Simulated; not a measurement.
Start from this file.

```
Sr Te
1.0
     4.08792    0.00000    0.00000
     0.00000    4.08792    0.00000
     0.00000    0.00000    4.08792
Sr Te
1 1
Direct
  0.00000 0.00000 0.00000
  0.50000 0.50000 0.50000
```

Question: Describe what this structure looks like.

Answer: The formula is SrTe. The lattice is primitive cubic and the space group Pm-3m (No. 221). The structure is of the kind named caesium chloride (CsCl, B2) type. Content of the cell: 1 Sr, 1 Te (Z = 1). Sr bonds to eight Te in a cubic arrangement at 3.54 Å. About every Te there are eight Sr in a cubic arrangement at 3.54 Å. The bonds build a three-dimensional framework.

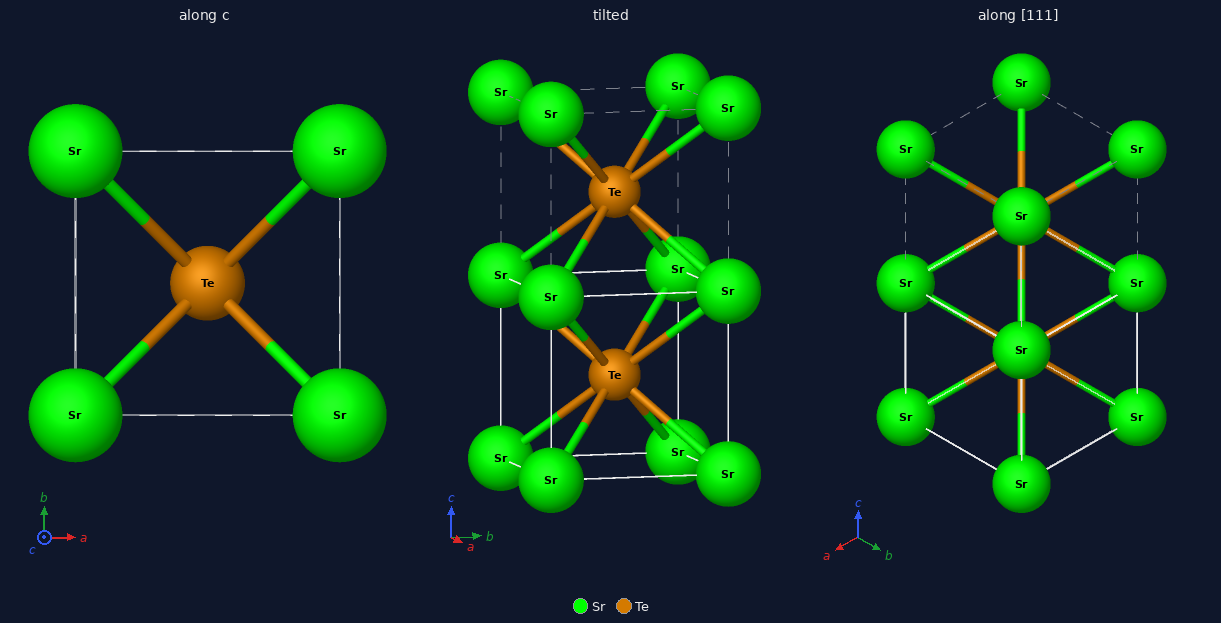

Drawn in the ball-and-stick manner and seen along the c axis, slightly off an axis and along [111]. The structure is repeated 1×1×2 times; solid lines mark one conventional unit cell.

It goes back to a structure listed in the Materials Project. Earlier steps of the study may have refined or changed the cell and positions. It went into a calculation with the program.

Run time: the run behind this (2 atoms in its input) took 16 s (wall time) on one thread (processor not recorded). The program was a development build.
